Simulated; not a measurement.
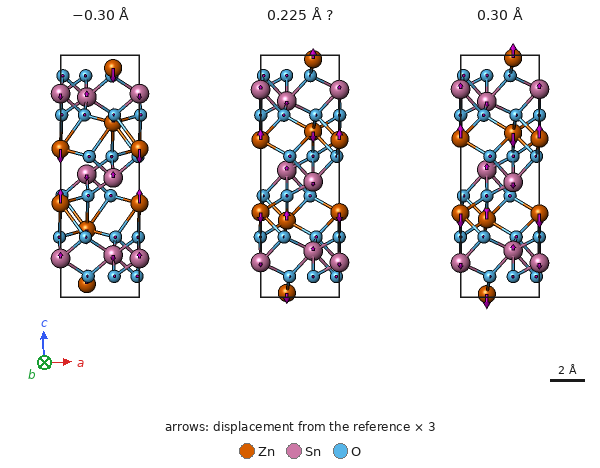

Energy scan for a crystal of ZnSnO₃ (R-3), in which a normal mode at the zone centre is frozen in with the cell fixed, the amplitude being the largest displacement of an atom. Style: ball-and-stick. Shown: the conventional cell (3 times the calculation's cell), repeated 1 × 1 × 1 with one cell outlined, along the b axis. Purple arrows: displacements from the reference. Lengths and directions refer to the drawn axes.

All numbers below come from DFT PBE, scalar-relativistic, plane waves, PAW. (plane-wave cutoff 420 eV; k-point mesh 6 × 6 × 6; occupations gaussian; smearing width 0.05 eV; no spin polarisation). Energies (free energies at the smearing named) are counted from the relaxed crystal.

```csv
largest displacement (Å),E − E(ref) (meV/cell)
−0.3000,258
−0.2250,150
−0.1500,70
−0.0750,18
0.0000,0
0.0750,21
0.1500,88
0.2250,?
0.2625,301
0.3000,409
```

> One row is withheld. What is its energy?

A straight line between the two neighbours gives 230 meV/cell. A cubic through the four nearest rows (0.0750, 0.1500, 0.2625, 0.3000) gives, with Lagrange weights, (−0.0667)(21) + (0.3333)(88) + (1.0667)(301) + (−0.3333)(409) = 213 meV/cell. The calculation gives 213 meV/cell, so the cubic is right to the digits shown and the straight line 17 meV/cell too high, as the curve bends upwards here.

The whole profile:

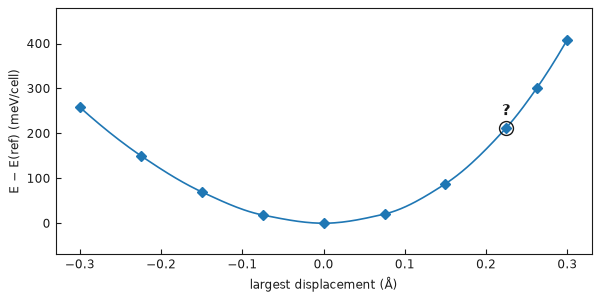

Wall-clock times, where recorded: PBE single point (9 runs, 10 atoms), 7.7 to 11 s each; PBE phonon run, 5.5 min. They ran on 2 threads of Intel Xeon at 2.7 GHz. Launch command: `dft run input.yaml --threads 2 --pin off --max-ram 5120MiB --backend cpu --events-out ev --progress --plain --runs-dir out`. This isn't a like-for-like benchmark. The hosts were shared, and the program was a development build.
